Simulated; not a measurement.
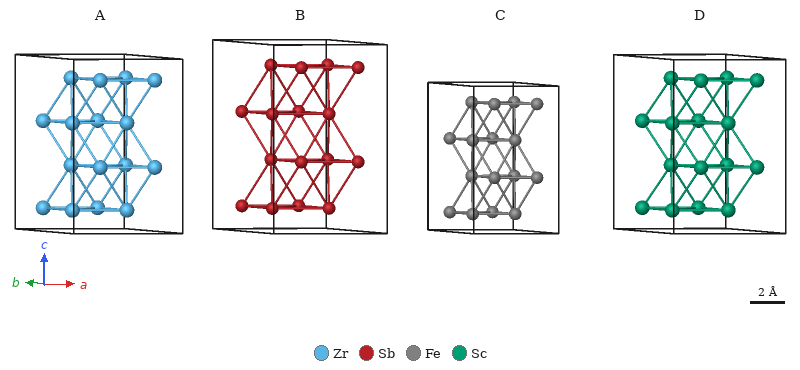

One structure type (space group P6_3/mmc for the parent) with different elements on its sites, each relaxed in cell and atoms to zero pressure (within 0.1 GPa). A ball-and-stick model of the cell of the calculation, repeated to show the pattern, seen from a free direction.

Computed with DFT PBE, scalar-relativistic, plane waves, PAW. Set-up: plane-wave cutoff 420 eV; occupations gaussian; smearing width 0.1 eV. The k-mesh is chosen for each cell (15×15×8, 18×18×10). Spin polarisation is switched on in some of the runs only.

### Give the formulas, and rank the crystals by volume per atom, smallest first.

C = Fe (12.1 Å³), A = Zr (23.4 Å³), D = Sc (24.6 Å³), B = Sb (27.4 Å³).

### Which have a band gap?

Zr: metallic; Sb: metallic; Fe: metallic; Sc: metallic.

Timing: 4 of the runs behind this (PBE cell relaxation; inputs of 2 atoms) took 6.3 to 23 s of wall time each, on one thread of Intel Xeon 6975P-C (Granite Rapids), where recorded. Some hosts were shared with other jobs. The program was a development build.
